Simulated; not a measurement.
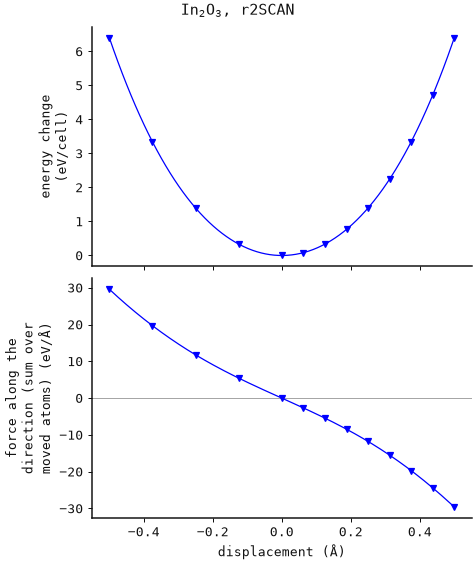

Energy change and force along the direction (sum over moved atoms) against displacement for In₂O₃, space group R-3c (No. 167).

The points at displacement −0.375, −0.125, 0.25 and 0.5 follow from computed ones by symmetry.

The energy rises on both sides of the starting structure, which is therefore the lowest of these points. The energy change is 6.41 eV/cell at displacement −0.5000 Å and 6.41 eV/cell at 0.5000 Å; the lowest computed point is at displacement 0.0000 Å (0.00 eV/cell), in a single well. The force along the direction (sum over moved atoms) falls from 29.6 eV/Å at displacement −0.5000 Å to −29.6 eV/Å at 0.5000 Å, and changes sign near 0.00 Å. The harmonic force constant k (E = k x²/2 near the start) is 42.3 eV/Å².

Computed with an electronic-structure code: all atoms of one element of a crystal moved along a line, all else fixed, by plane-wave density functional theory with PAW datasets, free energies less that of the undisturbed cell; scalar-relativistic. Level: r2SCAN, no spin polarisation.

wave cutoff 500 eV; k mesh 6×6×6; occupations Gaussian; smearing width 0.05 eV; k shift (0, 0, 0) (mesh steps); start relaxed; moved element O; direction (−0.866, 0.5, 0) (Cartesian unit vector).

The given structure:
```xyz
10
Lattice="2.7539 1.5900 4.8534 -2.7539 1.5900 4.8534 0.0000 -3.1800 4.8534" Properties=species:S:1:pos:R:3 pbc="T T T"
In    0.0000    0.0000    5.1990
In    0.0000    0.0000    2.0811
In    0.0000    0.0000    9.3612
In    0.0000    0.0000   12.4792
O    -1.1204    1.5900    8.4935
O    -0.8167   -1.7653    8.4935
O     1.9372    0.1753    8.4935
O     1.1204   -1.5900    6.0668
O     0.8167    1.7653    6.0668
O    -1.9372   -0.1753    6.0668
```

Cost: 9 of the runs behind this (r2SCAN single point; inputs of 10 atoms) needed 12 to 31 s of wall time each (median 28 s), on 2 threads of Intel Xeon Platinum 8488C (Sapphire Rapids). Launch command: `dft run input.yaml --threads 2 --pin off --max-ram 5120MiB --backend cpu --events-out ev --progress --plain --runs-dir out`. The hosts were shared, and the program was a development build.
